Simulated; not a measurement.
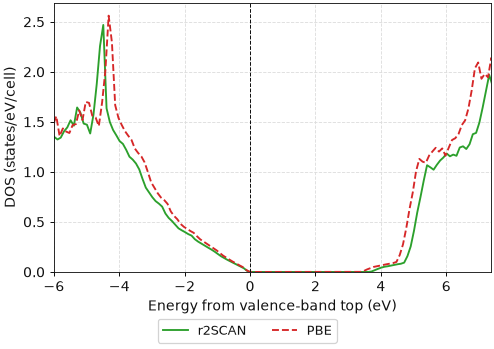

Total densities of states of C, space group P6_3/mmc, 4 atoms in the cell, by two methods on the same cell. Each is counted from its own valence-band top.

How do the methods compare?

r2SCAN gives a gap of 3.63 eV and PBE gives a gap of 3.35 eV. In the window shown, the tallest filled peak lies at −4.5 eV in r2SCAN and −4.3 eV in PBE.

Settings. r2SCAN: DFT r2SCAN, scalar-relativistic, plane waves, PAW, no spin polarisation, 12×12×6 k mesh, 500 eV cutoff. PBE: DFT PBE, scalar-relativistic, plane waves, PAW, no spin polarisation, 12×12×6 k mesh, 420 eV cutoff.

Wall times with 4 atoms in the input: PBE single point, 30 s; r2SCAN single point, 33 s. They ran on one thread of AMD EPYC 9R14 (Zen 4). This isn't a like-for-like benchmark. The hosts were shared, and the program was a development build.
